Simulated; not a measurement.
**Geometry relaxation, with input and output: WSe2 (part 2 of 2)**

WSe2 (slab, 6 atoms in the cell); DFT LDA, scalar-relativistic, plane waves, PAW, no spin polarisation; cutoff 420 eV, 9×9×1 k-mesh, Gaussian smearing of 0.02 eV. The structure derives from an entry of the Crystallography Open Database.

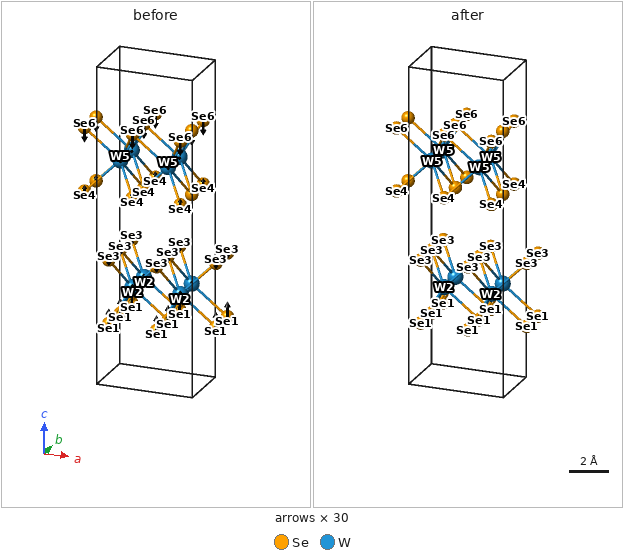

*Before (left) and after (right) the relaxation, at one scale (ball-and-stick view of the 2 × 2 repeat of the cell, with the vacuum cut short, with bonded neighbours outside it, seen slightly off an axis). The black arrows give the displacements (without the part carried along by the change of the cell), magnified 30 times.*

Over 5 geometry steps the energy falls by 9.2 meV per atom. The largest force component goes from 0.58 to 0.0019 eV/Å. The line search rejected the trial step at point 4 (counted from 0) and went back. The largest moves relative to the cell, 0.027 Å, are those of Se1 and Se6. By element the largest moves are Se 0.027 Å, W 0.006 Å. In the plane the drawn cell goes a 6.565 → 6.497 Å (−1.0 %), b 6.565 → 6.497 Å (−1.0 %). Among the contacts that change: Se1–W2 2.536 → 2.507 Å. A last SCF at the same geometry on a re-selected plane-wave basis shifts the energy by +0.1 meV per atom. (Atoms are counted from 1 in the order of the input.)

```
basis re-selected at this cell: Δ(F+E_penalty+E_count) = +6.073e-4 eV, ΔP = +0.001 N/m vs the last step (what re-selecting the basis moved, of the pressure what is left beyond the Pulay correction that the steps carried, after the strain that the cell walked since its last selection, with what the two solves' SCF thresholds leave and, on support functions, any second-order correction that the steps lacked; it is no measure of the basis error at this ecutwfc). This SCF's stress stands 7.04e-3 N/m from its target on what of the cell is left free (relax.cell.stress_2d_tol is 2.00e-2 N/m) and its largest allowed force component is 1.87e-3 eV/Å (relax.f_tol is 5.00e-3 eV/Å): within both
WARN: The output density's exchange-correlation potential varies sharply where the density is thin. Do not read a vacuum level from v_tot or v_xc, or from such a field of the output density. On a cell that repeats whose density bears no net charge and no dipole along the vacuum's axis use v_es (v_loc + v_h of the components); under efield.dipole_correction with no amplitude use v_es + v_field, which holds any external_charges[].barrier, or the levels of the report's work_function block, which leave it out; under a non-zero efield.amplitude the vacuum is tilted and has no level; on a cell that repeats and bears such a dipole with no correction it is tilted too, and efield.dipole_correction with no amplitude gives each side of its ramp a level where efield: is served; in a cell that repeats whose density bears a net charge (total_charge, or a fill off its count) it is curved and has none; of a slab under crystal.periodic whose density bears no net charge use v_es, which has a level on each side, short of where the two are joined; of another it falls or rises all the way out and has none; of a slab beside external_charges read slab_vacuum_level instead, which it has where they leave it neutral. The grid or the basis barely resolves most such structure, and the values can differ between equally converged runs; as a rule a tighter scf.convergence.dr2_threshold does not remove it. Where the density itself ripples (under the LDA too) a higher basis.ecutwfc lessens it. The files hold the spikes' plane waves up to the density's cutoff. Files: v_tot_of_output_density and the like, and their columns of v_z.tsv (output.write_potential); v_xc_of_output_density and the like, and their columns of v_comp_z.tsv (output.write_potential_components). Measured: with its Gaussian average of σ = 0.25 Å subtracted twice, the exchange-correlation potential is over 0.1 eV at 38 of the grid points where the equally averaged density (valence and model cores) is under 1e-3 e/Å³, and 0.177 eV at the most among them, at an averaged density of 1.4e-5 e/Å³. The input density's (outcome.potential() and, of a run that writes arrays, v_tot and v_xc) is over 0.1 eV, so measured, at 38 points of its own thin density, 0.177 eV at the most. See output.write_potential in the manual, Limitations
SCF converged after 8 iterations
Free energy (F): -41796.251015 eV
Harris-Foulkes:  -41796.251015 eV  (|F-HF|=6.33e-10)
Internal energy: -41796.251015 eV  (E = F + TS)
E sigma→0 (E₀):  -41796.251015 eV
Fermi energy:    -4.509031 eV
--- Per-component energies (eV) ---
  E_band       = -3343.924106
  E_kinetic    = 1386.785493
  E_local      = -625466.447405  (includes V_loc(G=0)·N_el)
  E_nonlocal   = -2341.669574
  E_hartree    = 311681.528958
  E_xc         = -948.664973
  E_vxc        = -877.306791  (∫ρ·V_xc dr)
  E_paw        = -23928.269278  (= ΣΔE_a)
  E_vpaw       = 591.658729  (= ΣTr[D̂ρ^β])
  E_aug_tail   = -0.002597  (compensation charges beyond the density's cutoff)
  E_ewald      = 297811.052606
  E_core_change = 9.435755  (= ΣΔE_core)
  E_smearing   = -0.000000  (= −TS)
  E_closure    = -0.000000  (closes the sum)
  Σ components = -41796.251015   (vs F -41796.251015, Δ=0.00e0)
--- Forces (eV/Å), atoms counted from 1 ---
  atom   1  Se    -0.00000000    -0.00000000    -0.00186992
  atom   2  W      0.00000000     0.00000000    -0.00108227
  atom   3  Se    -0.00000000    -0.00000000    -0.00133281
  atom   4  Se     0.00000000     0.00000000     0.00133281
  atom   5  W     -0.00000000    -0.00000000     0.00108227
  atom   6  Se     0.00000000     0.00000000     0.00186992
  max |Σ_I F_I| component: 2.31e-18 eV/Å
--- 2D stress c σ (N/m, compression-positive) ---
        0.007044       0.000000       0.000000
        0.000000       0.007044      -0.000000
        0.000000      -0.000000       0.000000
  P = ½ c Tr σ = 0.0070 N/m
--- Band table (eV; the first three rows and the last of 12) ---
  k-point 0: bands = ["-79.1980", "-79.1980", "-53.0170", "-53.0170", "-53.0169", "-53.0169", "-53.0018", "-53.0018", "-53.0018", "-53.0018", "-52.9900", "-52.9900", "-52.9896", "-52.9896", "-52.9786", "-52.9782", "-52.9697", "-52.9697", "-52.9697", "-52.9697", "-52.9563", "-52.9563", "-43.5108", "-43.5108", "-43.3337", "-43.3337", "-43.3337", "-43.3337", "-20.4615", "-20.3079", "-19.1814", "-18.9359", "-12.0859", "-11.4529", "-8.2706", "-7.7194", "-7.7194", "-7.7100", "-7.7100", "-6.9969", "-6.5415", "-6.5415", "-6.5100", "-6.5100", "-5.9789", "-5.1982", "-2.2716", "-2.2716", "-2.2249", "-2.2249", "-2.0890", "-2.0890", "-1.9830 (-1.9830°)", "-1.9830 (-1.9830°)", "-0.7697", "-0.6394"]
  k-point 1: bands = ["-79.1966", "-79.1966", "-53.0170", "-53.0169", "-53.0164", "-53.0163", "-53.0018", "-53.0018", "-53.0012", "-53.0012", "-52.9902", "-52.9901", "-52.9898", "-52.9896", "-52.9783", "-52.9780", "-52.9700", "-52.9700", "-52.9698", "-52.9698", "-52.9560", "-52.9560", "-43.5040", "-43.5040", "-43.3662", "-43.3662", "-43.3412", "-43.3412", "-20.2663", "-20.1132", "-19.0781", "-18.8441", "-11.8415", "-11.2082", "-8.5084", "-8.2729", "-8.2516", "-7.6172", "-7.5312", "-7.5145", "-6.8597", "-6.8217", "-6.6095", "-6.3588", "-5.9752", "-5.4260", "-2.7979", "-2.6718", "-2.6131", "-2.4908", "-2.3802", "-2.2215", "-1.9451", "-1.8797", "-0.2888", "-0.2652"]
  k-point 2: bands = ["-79.1928", "-79.1928", "-53.0170", "-53.0170", "-53.0149", "-53.0148", "-53.0018", "-53.0018", "-52.9996", "-52.9996", "-52.9908", "-52.9904", "-52.9903", "-52.9898", "-52.9775", "-52.9772", "-52.9706", "-52.9706", "-52.9700", "-52.9700", "-52.9553", "-52.9553", "-43.4869", "-43.4868", "-43.4476", "-43.4476", "-43.3601", "-43.3600", "-19.7255", "-19.5771", "-18.7932", "-18.5937", "-11.2241", "-10.6197", "-9.4529", "-9.3684", "-9.1037", "-8.6350", "-7.4990", "-7.4510", "-7.0692", "-7.0481", "-7.0079", "-6.6716", "-6.2478", "-6.1471", "-3.5414", "-3.1114", "-2.8214", "-2.6702", "-2.6612", "-2.2398", "-1.4187", "-1.2578", "0.3749", "0.4026"]
  k-point 11: bands = ["-79.1838", "-79.1838", "-53.0146", "-53.0146", "-53.0137", "-53.0136", "-52.9993", "-52.9993", "-52.9985", "-52.9985", "-52.9919", "-52.9913", "-52.9909", "-52.9909", "-52.9757", "-52.9757", "-52.9716", "-52.9716", "-52.9710", "-52.9710", "-52.9535", "-52.9535", "-43.5385", "-43.5385", "-43.5073", "-43.5073", "-43.4454", "-43.4454", "-17.9197", "-17.9197", "-17.8531", "-17.8531", "-11.0038", "-10.8846", "-10.7835", "-10.7835", "-9.9289", "-9.7631", "-9.2331", "-9.2331", "-8.6818", "-8.6818", "-7.7073", "-7.7073", "-5.4531", "-5.2989", "-3.6171", "-3.6171", "-2.9288", "-2.2310", "-1.7468", "-1.7468", "-0.2898", "-0.2898", "0.8071", "0.8071"]
  ° read free of the cell's end (the report's vacuum.weakly_bound_levels)
--- Relaxed structure (6 steps of the walk, 5 accepted, 1 SCFs on fresh bases) ---
  F+E_penalty+E_count = -41796.25101529 eV   max|allowed force component| = 1.870e-3 eV/Å   (the final SCF, on the basis selected at the relaxed cell)
  cell:  # Å, volume = 416.0956 Å³
    - [3.248636489677062, -2.8571708660736646e-11, -5.844678257990501e-130]
    - [-1.6243182448137872, 2.813401727735725, 2.5768888946203153e-129]
    - [-8.106732417470069e-129, 3.6591079489386113e-128, 45.5260804632]
  atoms:
    - { symbol: Se, position: [0.3333333333333333, 0.6666666666666666, 0.3932431838527848] }
    - { symbol: W, position: [0.6666666666666665, 0.33333333333333326, 0.42979225361615603] }
    - { symbol: Se, position: [0.3333333333333333, 0.6666666666666666, 0.46642224088954165] }
    - { symbol: Se, position: [0.6666666666666665, 0.33333333333333326, 0.5335777591104585] }
    - { symbol: W, position: [0.3333333333333333, 0.6666666666666666, 0.570207746383844] }
    - { symbol: Se, position: [0.6666666666666665, 0.33333333333333326, 0.6067568161472153] }
```

Trajectory as extended XYZ (Å, eV, eV/Å), 7 frames, from step=1 to step=7:
```
6
Lattice="3.2823 0.0000 0.0000 -1.6411 2.8425 0.0000 0.0000 0.0000 45.5261" Properties=species:S:1:pos:R:3:forces:R:3 step=1 energy=-41796.19665
Se    0.0000    1.8950   17.8759    0.0000   0.0000   0.5840
W     1.6411    0.9475   19.5609    0.0000   0.0000  -0.0692
Se    0.0000    1.8950   21.2453    0.0000   0.0000  -0.5175
Se    1.6411    0.9475   24.2808    0.0000   0.0000   0.5175
W     0.0000    1.8950   25.9652    0.0000   0.0000   0.0692
Se    1.6411    0.9475   27.6502    0.0000   0.0000  -0.5840
6
Lattice="3.2299 0.0000 0.0000 -1.6150 2.7972 0.0000 0.0000 0.0000 45.5261" Properties=species:S:1:pos:R:3:forces:R:3 step=2 energy=-41796.20042
Se    0.0000    1.8648   17.9143    0.0000   0.0000  -0.7047
W     1.6150    0.9324   19.5487    0.0000   0.0000   0.0985
Se    0.0000    1.8648   21.1917    0.0000   0.0000   0.6285
Se    1.6150    0.9324   24.3344    0.0000   0.0000  -0.6285
W     0.0000    1.8648   25.9774    0.0000   0.0000  -0.0985
Se    1.6150    0.9324   27.6118    0.0000   0.0000   0.7047
6
Lattice="3.2415 0.0000 0.0000 -1.6207 2.8072 0.0000 0.0000 0.0000 45.5261" Properties=species:S:1:pos:R:3:forces:R:3 step=3 energy=-41796.24925
Se    0.0000    1.8715   17.9145    0.0000   0.0000   0.0841
W     1.6207    0.9357   19.5860    0.0000   0.0000  -0.0170
Se    0.0000    1.8715   21.2607    0.0000   0.0000  -0.0993
Se    1.6207    0.9357   24.2654    0.0000   0.0000   0.0993
W     0.0000    1.8715   25.9401    0.0000   0.0000   0.0170
Se    1.6207    0.9357   27.6116    0.0000   0.0000  -0.0841
6
Lattice="3.2476 0.0000 0.0000 -1.6238 2.8125 0.0000 0.0000 0.0000 45.5261" Properties=species:S:1:pos:R:3:forces:R:3 step=4 energy=-41796.25116
Se    0.0000    1.8750   17.9177    0.0000   0.0000   0.0115
W     1.6238    0.9375   19.5827    0.0000   0.0000  -0.0056
Se    0.0000    1.8750   21.2516    0.0000   0.0000  -0.0282
Se    1.6238    0.9375   24.2745    0.0000   0.0000   0.0282
W     0.0000    1.8750   25.9433    0.0000   0.0000   0.0056
Se    1.6238    0.9375   27.6084    0.0000   0.0000  -0.0115
6
Lattice="3.2481 0.0000 0.0000 -1.6240 2.8129 0.0000 0.0000 0.0000 45.5261" Properties=species:S:1:pos:R:3:forces:R:3 step=5 energy=-41796.25068 accepted=F
Se    0.0000    1.8753   17.8643    0.0000   0.0000   0.0380
W     1.6240    0.9376   19.5306    0.0000   0.0000   0.0048
Se    0.0000    1.8753   21.2004    0.0000   0.0000  -0.0166
Se    1.6240    0.9376   24.3257    0.0000   0.0000   0.0166
W     0.0000    1.8753   25.9955    0.0000   0.0000  -0.0048
Se    1.6240    0.9376   27.6618    0.0000   0.0000  -0.0380
6
Lattice="3.2486 0.0000 0.0000 -1.6243 2.8134 0.0000 0.0000 0.0000 45.5261" Properties=species:S:1:pos:R:3:forces:R:3 step=6 energy=-41796.25162
Se    0.0000    1.8756   17.9028    0.0000   0.0000  -0.0018
W     1.6243    0.9378   19.5668    0.0000   0.0000  -0.0011
Se    0.0000    1.8756   21.2344    0.0000   0.0000  -0.0014
Se    1.6243    0.9378   24.2917    0.0000   0.0000   0.0014
W     0.0000    1.8756   25.9593    0.0000   0.0000   0.0011
Se    1.6243    0.9378   27.6233    0.0000   0.0000   0.0018
6
Lattice="3.2486 0.0000 0.0000 -1.6243 2.8134 0.0000 0.0000 0.0000 45.5261" Properties=species:S:1:pos:R:3:forces:R:3 step=7 energy=-41796.25102
Se    0.0000    1.8756   17.9028    0.0000   0.0000  -0.0019
W     1.6243    0.9378   19.5668    0.0000   0.0000  -0.0011
Se    0.0000    1.8756   21.2344    0.0000   0.0000  -0.0013
Se    1.6243    0.9378   24.2917    0.0000   0.0000   0.0013
W     0.0000    1.8756   25.9593    0.0000   0.0000   0.0011
Se    1.6243    0.9378   27.6233    0.0000   0.0000   0.0019
```

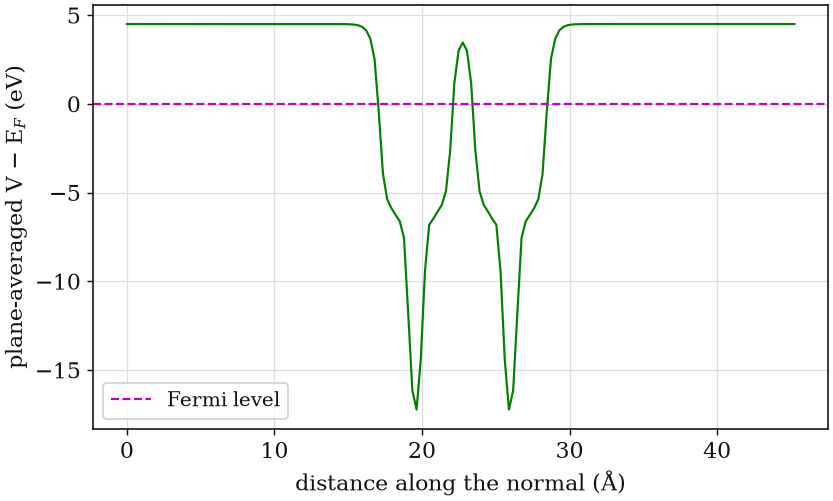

*Plane average of the electrostatic potential energy of an electron across the cell, from the Fermi level.*

The vacuum level lies 4.51 eV above the Fermi level.

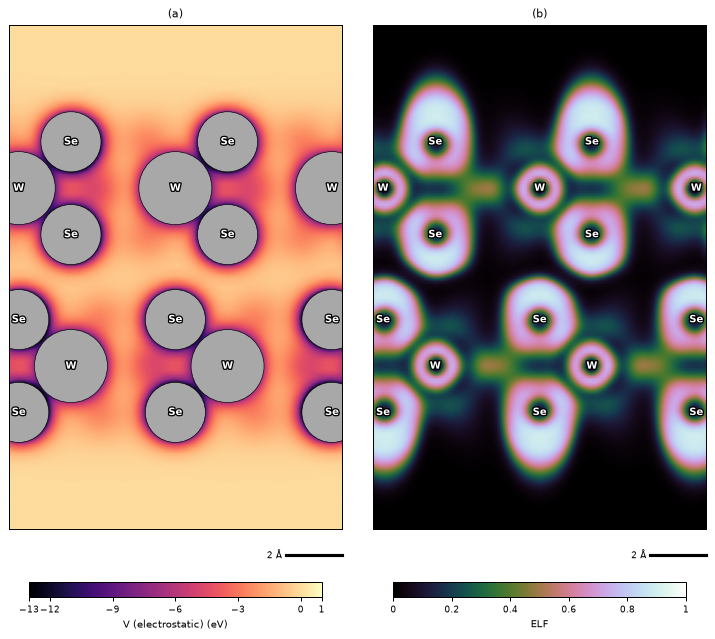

*(a) electrostatic potential (local pseudopotential plus Hartree) felt by an electron; (b) electron localisation function on the (110) plane of the calculation cell, a cut from vacuum to vacuum. Grey discs, where drawn, cover atomic cores.*

Atoms in the plane: Se and W. W–Se (2.51 Å): the ELF is about 0.50 at the midpoint. The strong features right at W lie inside the PAW spheres (semicore, d or f shells) and say nothing about bonding. The plotted fields are those of the smooth pseudo-waves, so they aren't physical inside the PAW spheres.

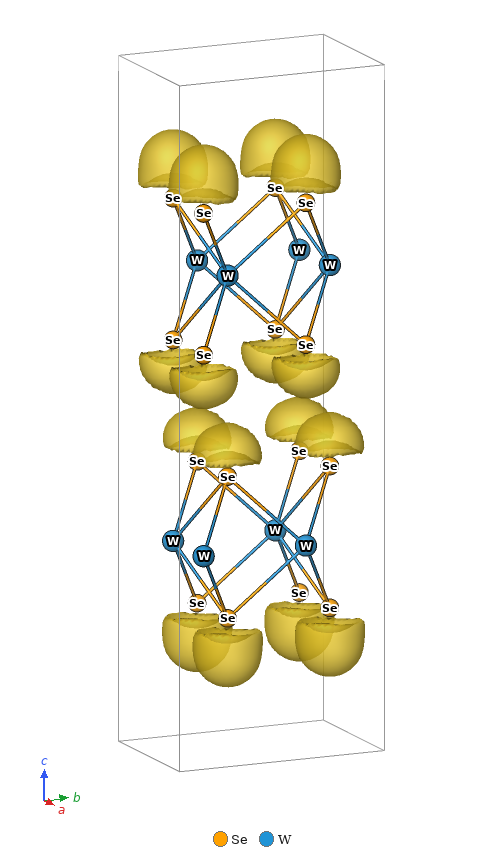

*Isosurface of the electron localisation function at 0.8 (yellow), seen slightly off an axis. Only the valence region is drawn (cores and ρ < 0.01 e/Å³ removed). Sticks mark near contacts.*

Counts are for one cell; the picture repeats the cell along the surface. Along the contacts the grid gives the following. W–Se (2.51 Å): the ELF is about 0.50 at the midpoint.

This output came from the following input.

Input file:
```yaml
crystal:
  lattice:
    - [3.2822755081, 0.0, 0.0]
    - [-1.641137754, 2.8425339722, 0.0]
    - [0.0, 0.0, 45.5260804632]
  atoms:
    - { symbol: Se, position: [0.3333333333, 0.6666666667, 0.3926514613] }
    - { symbol: W, position: [0.6666666667, 0.3333333333, 0.429663918] }
    - { symbol: Se, position: [0.3333333333, 0.6666666667, 0.4666611099] }
    - { symbol: Se, position: [0.6666666667, 0.3333333333, 0.5333388901] }
    - { symbol: W, position: [0.3333333333, 0.6666666667, 0.570336082] }
    - { symbol: Se, position: [0.6666666667, 0.3333333333, 0.6073485387] }
  periodic: [true, true, false]
basis:
  ecutwfc: 420
kpoints:
  mp_grid: { grid: [9, 9, 1] }
hamiltonian:
  xc: lda
scf:
  occupations: { method: gaussian, width: 0.02 }
output:
  forces: true
  stress: true
  eigenvalues: true
  write_density: true
  write_potential: true
  elf: true
  volumetric_format: npy
relax:
  adjacent_minimum: "off"
  f_tol: 0.005
  max_steps: 50
  cell: { stress_2d_tol: 0.02 }
```

Launch command:
```bash
dft run input.yaml --threads 2 --pin off --max-ram 5120MiB --backend cpu --events-out ev --progress --plain --runs-dir out
```

Summary:

| quantity | value |
| --- | --- |
| outcome | converged |
| electrons treated | 92 |
| free energy | −41796.2510 eV |
| vacuum level above the Fermi level, top face | 4.51 eV |
| vacuum level above the Fermi level, bottom face | 4.51 eV |
| Fermi energy | −4.509 eV |
| gap on the k-point mesh | 1.38 eV |
| final volume | 416.10 Å³ |
| vacuum level above the Fermi level (upper face) | 4.51 eV |
| largest force (length of the vector) at the end | 0.002 eV/Å |
| hardware | 2 threads of Intel Xeon @ 2.50GHz (Skylake/Cascade Lake), 192 GiB of memory available, shared host |
| wall time | 74 s (CPU time 2.4 min) |
| peak memory | 0.83 GiB |

Remarks:

The program warns: the exchange-correlation potential is rough where the density is thin. Spin–orbit coupling is left out, which matters for W.
